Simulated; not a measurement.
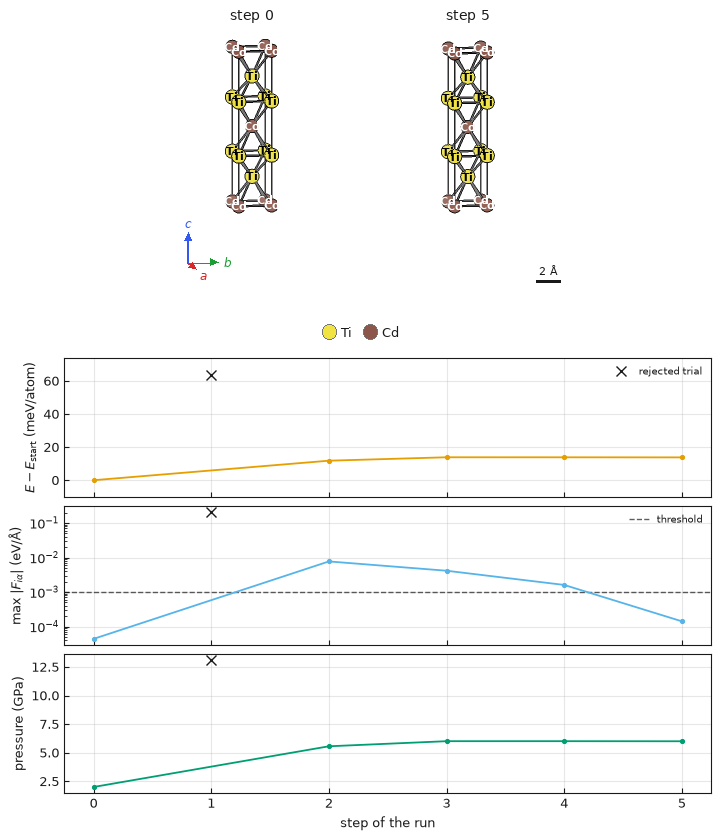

First and last geometry of a relaxation of crystalline Ti2Cd (set up in I4/mmm), with the history of the run. Style: ball-and-stick. Shown: the conventional cell (2 times the calculation's cell), slightly off an axis. Lengths and directions refer to the drawn axes.

Case: relaxed at 6 GPa.

The calculation used DFT PBEsol, scalar-relativistic, plane waves, PAW. Set-up: plane-wave cutoff 420 eV; k-point mesh 20 × 20 × 20; occupations fermi dirac; smearing width 0.15 eV; target pressure 6 GPa; no spin polarisation; cell and atoms relaxed; force threshold 0.001 eV/Å; at most 60 steps.

Question: What do the curves and the structures tell?

Answer: The run was cut off at its time limit before the relaxation converged, so the last structure is only a point on the way. The energy rises by 13.8 meV per atom in 4 accepted moves (5 points after the start). With the target pressure of 6 GPa, the enthalpy E + pV changes by −7.3 meV per atom. The pressure goes from 2.00 to 6.00 GPa. The line search rejected the trial step at point 1 of the run, counted from 0. The largest moves relative to the cell, 0.008 Å, are those of Ti atoms. Cd stays in place. Cell: a = b 2.812 → 2.781 Å (−1.1 %), c 13.127 → 12.980 Å (−1.1 %). Volume −3.3 %. Near-neighbour distances that change, for instance: Cd–Ti 3.040 → 3.001 Å, Ti–Ti 2.812 → 2.781 Å, Cd–Cd 2.812 → 2.781 Å, Ti–Ti 2.794 → 2.774 Å. The space group stays I4/mmm (No. 139).
